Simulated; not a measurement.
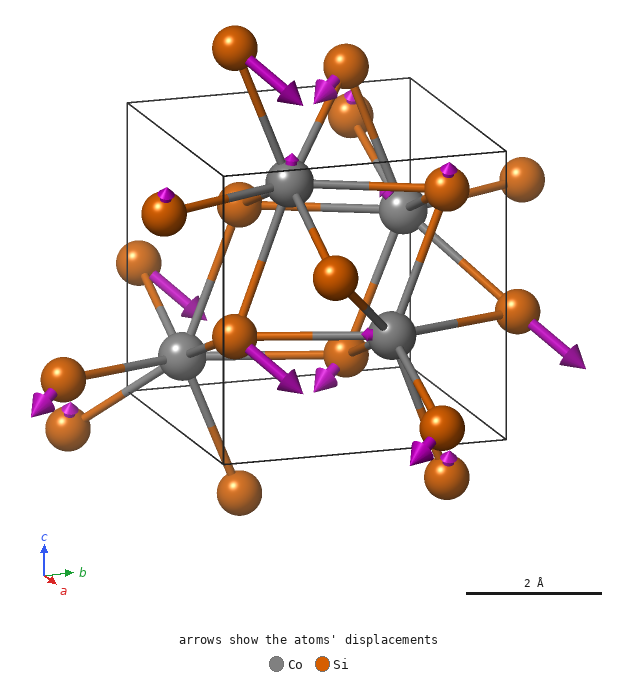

Lattice vibrations of solid CoSi, space group P2₁3 (No. 198), at the zone centre. The optical levels lie at 185, 210 (×2), 228 (×3), 246 (×3), 309 (×3), 311 (×2), 349 (×3), 362, 421 (×3) cm⁻¹. One mode is drawn. The purple arrows give the relative displacements of the atoms. A ball-and-stick model of the cell of the calculation, seen slightly off an axis.

All numbers below come from an electronic-structure code, DFT PBE, scalar-relativistic, plane waves, PAW. Settings: plane-wave cutoff 420 eV; k-point mesh 10 × 10 × 10; occupations gaussian; smearing width 0.15 eV; no spin polarisation.

To which level does it belong?

Answer. The level at 421 cm⁻¹. This is the T mode (triply degenerate; one member of the set is drawn), the highest optical level, infrared- and Raman-active by symmetry. It stretches the shortest Co–Si bonds (2.32 Å); the kinetic energy is shared as Si 86 %, Co 14 %. The crystal is a metal, so free carriers screen the infrared response.

Limits of the set-up: an element that often carries a moment was run without spin polarisation.

Time and hardware: the PBE phonon run behind this needed 6.3 min of wall time on 2 threads of Intel Xeon at 2.7 GHz, with a peak memory of 1.7 GiB. The command was `dft run input.yaml --threads 2 --pin off --max-ram 5120MiB --backend cpu --events-out ev --progress --plain --runs-dir out`. The host was shared, so the time is rough. The program was a development build.
